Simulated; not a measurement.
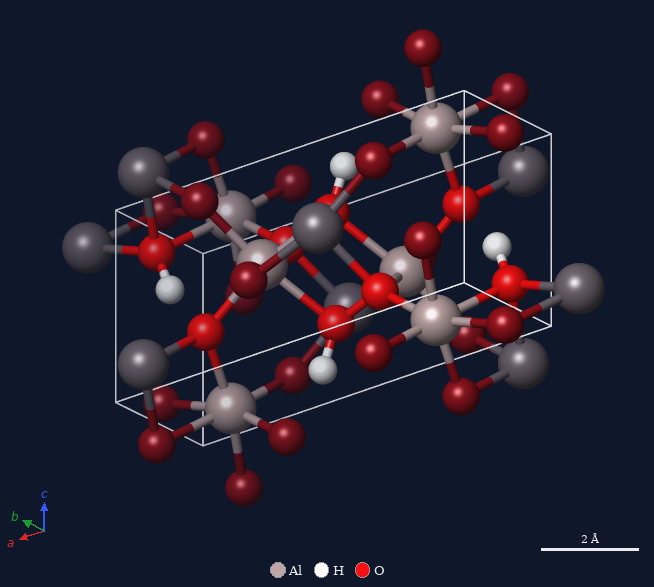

Shown here is a ball-and-stick view of the crystal, taken from a general direction. The lines enclose the conventional unit cell; boundary atoms appear with their images. Bonds that leave the box are completed with the atoms at their other ends, in fainter colours.

Cell dimensions are a = 9.39 Å, b = 2.83 Å, c = 4.37 Å, α = 90.00°, β = 90.00°, γ = 90.00°.

The bonds drawn are Al–O up to 2.41 Å, H–O up to 1.27 Å (cut-off distances).

The composition is AlHO2.

Which space group does it belong to?

Answer. Pnma (No. 62), with Al on 4c, H on 4c, O on 4c and O on 4c.

What does the coordination shell of H look like?

Answer. Each H has one O at about 1.0 Å.

Which atoms are bonded to Al?

Answer. Each Al has six O in a distorted octahedral arrangement at about 1.9 to 2.0 Å.

How is the structure connected?

Answer. The bonds build a three-dimensional framework.

The structure was taken from a structure as deposited in the Crystallography Open Database. The atoms were relaxed in a fixed cell with DFT, PBE, plane-wave PAW, scalar-relativistic, frozen cores.

At this level of theory the cell isn't at rest (compressed, at 7 GPa), so its distances can differ from those at equilibrium, the more so the softer the solid.

Cost: the run behind this (16 atoms in its input) took 72 s of wall time on one thread of Intel Xeon Platinum 8259CL (Skylake/Cascade Lake), with a peak memory of 0.53 GiB. The command was `dft run input.yaml --threads 1 --pin off --max-ram 3072MiB --backend cpu --events-out ev --progress --plain --runs-dir out`. The host was shared, so the time is rough. The program was a development build.
